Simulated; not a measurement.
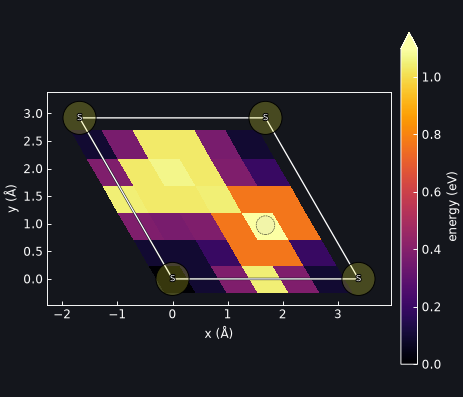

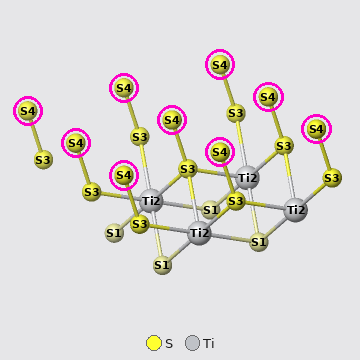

Energy landscape of S on a two-dimensional sheet of TiS₂ (1T type) (3 atoms of substrate and one adsorbate in a 1 × 1 cell). S is moved over the surface cell; relaxed at each place: the height of the adsorbate's atoms; substrate rigid; the origin of the map has the adsorbate above S3. Places are given modulo a cell vector. The map is drawn in real space over the plane of the surface. Grid: 6 × 6 points; 10 points were computed and 26 follow by symmetry. Energies: eV, counted from the lowest grid point. Energies and slopes of some neighbouring points disagree (a jump in structure or state, or too coarse a mesh). The relaxed height changes by up to 1.3 Å between neighbouring points. The magnetic moment jumps between some neighbouring points. With one adsorbate in each 1 × 1 cell, its nearest image is 3.4 Å away, so neighbouring adsorbates interact. These are results of DFT PBE+D3(BJ), scalar-relativistic, plane waves, PAW, not measurements. Settings: cutoff 420 eV, k-mesh 9×9×1, gaussian smearing 0.1 eV, spin-polarised.

In the figure: one coloured cell a grid point, labelled circles for the atoms of the top layer and small ones for the second layer, the outline of one cell of the plane, one colour for all values above the top of the scale. The second picture is the structure at the lowest point; rings mark the moved atoms.

**Where are the lowest and the highest points?**

The lowest grid point is at the top site over a surface S atom, (0/6, 0/6) of the cell vectors. The highest grid point, a threefold hollow over a second-layer Ti atom, (4/6, 2/6) of the cell vectors, lies 1.10 eV above the lowest. At the lowest point the adsorbate has 1 S at 1.98 Å as nearest neighbours, at the highest 3 S at 3.45 Å. Its relaxed height above the top atom is 1.98 Å at the lowest and 2.84 Å at the highest point.

Each point was launched as `dft run input.yaml --threads 1 --pin off --max-ram 3072MiB --backend cpu --events-out ev --progress --plain --runs-dir out`. The whole map (10 points run) took 24 min on 1 thread of AMD EPYC 7R43 64-Core Processor (Zen 3), on a shared host.
